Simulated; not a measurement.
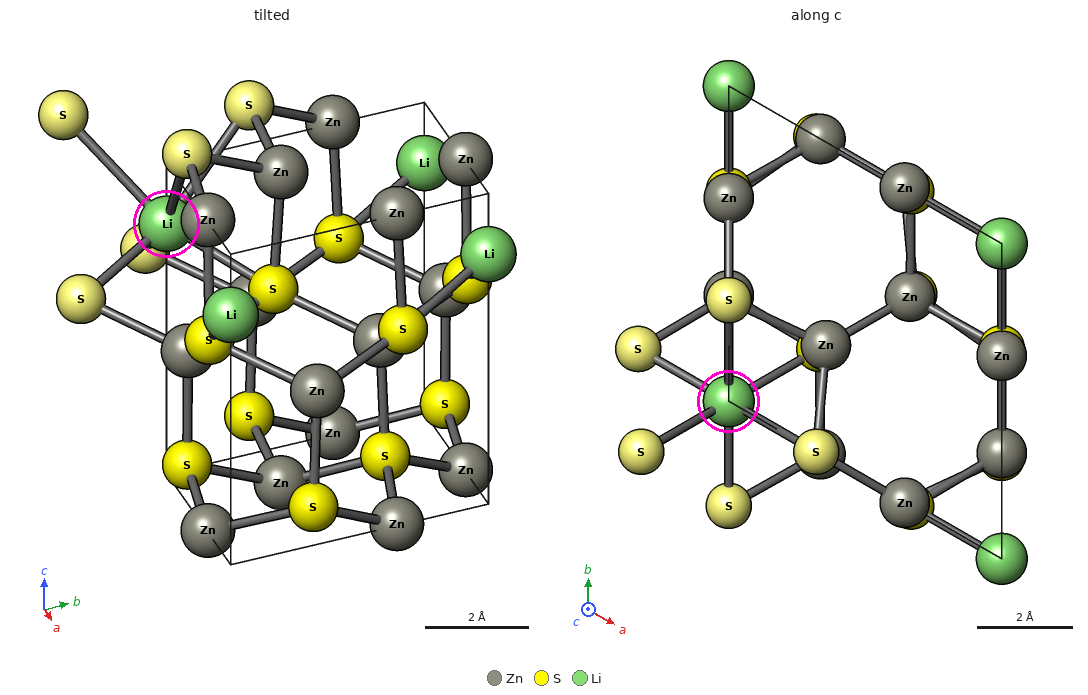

The figure gives a ball-and-stick picture of the atoms, viewed slightly off an axis and along the c axis. The frame is the conventional unit cell; atoms at its boundary are shown with their periodic copies. The neighbours of the ringed atom that lie outside the box are added in fainter colours.

Edges and angles: a = 6.66 Å, b = 6.66 Å, c = 6.30 Å, α = 90.00°, β = 90.00°, γ = 120.00°.

The composition is LiZn₆S₆.

Question: Identify the space group.

Answer: P31m (No. 157), with Zn on 3c, Zn on 3c, S on 3c, S on 3c and Li on 1a.

Question: What is the coordination of S?

Answer: Each S has four Zn and one Li (about 2.3 to 2.4 Å to Zn, 2.5 to 2.9 Å to Li).

Question: Give the coordination environment of Zn.

Answer: Each Zn has four S in a distorted tetrahedral arrangement at about 2.3 to 2.4 Å.

Question: Does the bonding give isolated units, chains, sheets or a framework?

Answer: The bonds build a three-dimensional framework.

The starting point was a structure listed in the Materials Project, repeated into a supercell with a point defect put in. Later steps of the study changed the cell or its atoms. It went into a calculation with the program.

Timing: the PBE path search behind this (13 atoms in its input) took 2.4 min (wall time) on 4 threads of Intel Xeon at 2.5 GHz (Skylake/Cascade Lake), with a peak memory of 1.3 GiB. Launch command: `dft run input.yaml --threads 4 --pin off --max-ram 10240MiB --backend cpu --events-out ev --progress --plain --runs-dir out`. The host was shared, so the time is rough. The program was a development build.
